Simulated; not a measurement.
**C (slab): density, localisation and related maps**

Input

```
crystal:
  lattice:
    - [2.459160785, 0.0, 0.0]
    - [-1.2295803925, 2.1291862897, 0.0]
    - [0.0, 0.0, 29.6464232427]
  atoms:
    - { symbol: C, position: [0.0833204452, 0.1666408905, 0.252981614] }
    - { symbol: C, position: [0.4166795548, 0.8333591095, 0.252981614] }
    - { symbol: C, position: [0.5833204452, 0.1666408905, 0.376489622] }
    - { symbol: C, position: [0.9166795548, 0.8333591095, 0.376489622] }
    - { symbol: C, position: [0.0833204452, 0.1666408905, 0.5] }
    - { symbol: C, position: [0.4166795548, 0.8333591095, 0.5] }
    - { symbol: C, position: [0.5833204452, 0.1666408905, 0.6235080081] }
    - { symbol: C, position: [0.9166795548, 0.8333591095, 0.6235080081] }
    - { symbol: C, position: [0.0833204452, 0.1666408905, 0.747018386] }
    - { symbol: C, position: [0.4166795548, 0.8333591095, 0.747018386] }
basis:
  ecutwfc: 420
kpoints:
  mp_grid: { grid: [15, 15, 1] }
hamiltonian:
  xc: pbesol
scf:
  occupations: { method: gaussian, width: 0.1 }
output:
  forces: true
  eigenvalues: true
  write_density: true
  write_potential: true
  elf: true
  volumetric_format: npy
relax:
  adjacent_minimum: "off"
  f_tol: 0.02
  max_steps: 60
efield:
  axis: 3
  dipole_correction: true
  ramp_width: 0.04
```

Launched as:

```sh
dft run input.yaml --threads 1 --pin off --max-ram 2560MiB --backend cpu --events-out ev --progress --plain --runs-dir out
```

The fields are those of the relaxed geometry.

Method: DFT PBEsol, scalar-relativistic, plane waves, PAW.

The density is the valence pseudo-density of a PAW calculation; it isn't the true density close to the nuclei.

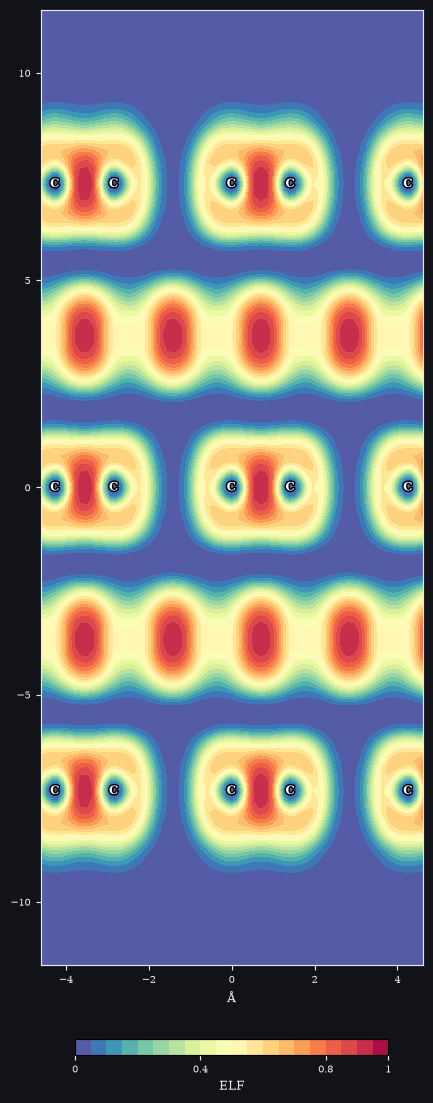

Figure 1. Electron localisation function on the (110) plane of the calculation cell, a cut from vacuum to vacuum.

Describe what can be read from this map.

- Atoms in the plane: C.
- Atoms just off the plane (C, 0.6 Å away) can leave unmarked features too.
- C–C (1.42 Å): the ELF peaks at about 0.95 between the atoms.

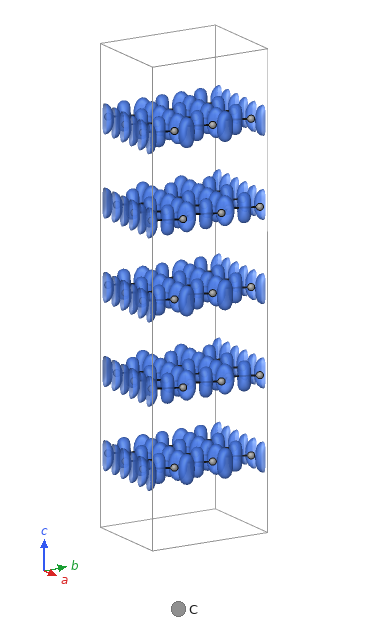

Figure 2. Isosurface of the electron localisation function at 0.8 (blue), seen slightly off an axis. Only the valence region is drawn (cores and ρ < 0.01 e/Å³ removed). Sticks mark near contacts.

Identify the bonds, lone pairs and shells in this picture.

At this value the surface marks out 15 regions between bonded C–C atoms, counted in one cell of 10 atoms. Counts are for one cell; the picture repeats the cell along the surface.

Metal or insulator at this level of theory?

It has no gap at the Fermi level at this level of theory.

Cost: the PBEsol relaxation behind this (10 atoms in its input) needed 61 s (wall time) on one thread of Intel Xeon at 2.7 GHz, with a peak memory of 0.54 GiB. The host was shared with other jobs. The program was a development build.
